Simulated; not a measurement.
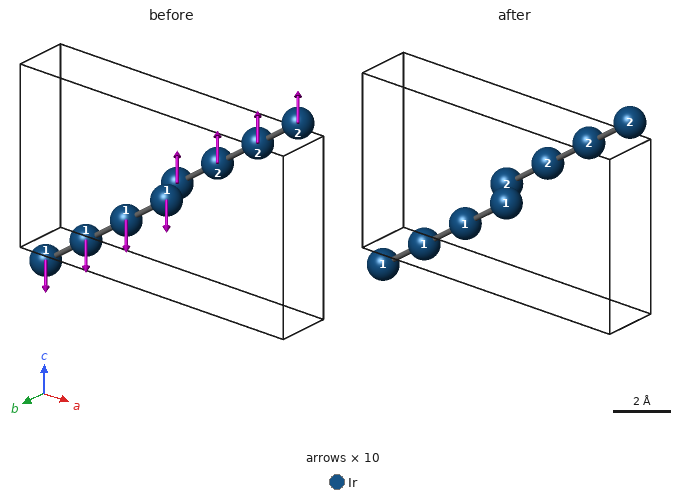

The structure of solid Ir (set up in Pmma) before (left) and after (right) a relaxation, at one scale. The purple arrows give the displacements (the part carried along by the change of the cell is left out), magnified 10 times.

A ball-and-stick model of the cell of the calculation, seen from a free direction.

Computed with DFT PBE+D3(BJ), scalar-relativistic, plane waves, PAW.

Input
```yaml
crystal:
  lattice:
    - [12.23845525, 0.0, 0.0]
    - [0.0, 2.23343126, 0.0]
    - [0.0, 0.0, 7.1930008]
  atoms:
    - { symbol: Ir, position: [0.25, 0.0, 0.1639884], spin: 1.06 }
    - { symbol: Ir, position: [0.75, 0.0, 0.8360116], spin: 1.06 }
basis:
  ecutwfc: 420
kpoints:
  mp_grid: { grid: [4, 18, 6] }
hamiltonian:
  xc: pbe
  dispersion: d3bj
scf:
  occupations: { method: gaussian, width: 0.1 }
output:
  forces: true
  stress: true
  eigenvalues: true
  populations: true
magnetization:
  spin_polarized: true
relax:
  adjacent_minimum: "off"
  f_tol: 0.005
  max_steps: 80
  cell: { stress_tol: 0.05 }
```

Launched with:
```bash
dft run input.yaml --threads 1 --pin off --max-ram 2560MiB --backend cpu --events-out ev --progress --plain --runs-dir out
```

What changed between the two?

The run was cut off at its time limit before it had confirmed the relaxation, so the last structure need not be the relaxed one. Over 3 geometry steps the energy falls by 75.6 meV per cell of the calculation. Largest force component: 0.0045 eV/Å at the start, 0.0071 eV/Å at the end. Pressure: 1.36 GPa at the start and −0.13 GPa at the end. The largest moves relative to the cell, 0.13 Å, are those of Ir1 and Ir2. Ir1 goes along −c. The volume changes by −8.6 %, with a 12.238 → 11.503 Å (−6.0 %), b 2.233 → 2.277 Å (+1.9 %), c 7.193 → 6.859 Å (−4.6 %). Among the contacts that change: Ir1–Ir1 2.233 → 2.277 Å. The space group stays Pmma (No. 51). The run took 7.6 min on 1 thread of Intel(R) Xeon(R) Platinum 8259CL CPU @ 2.50GHz (Skylake/Cascade Lake), on a shared host, peak memory 1.1 GiB.
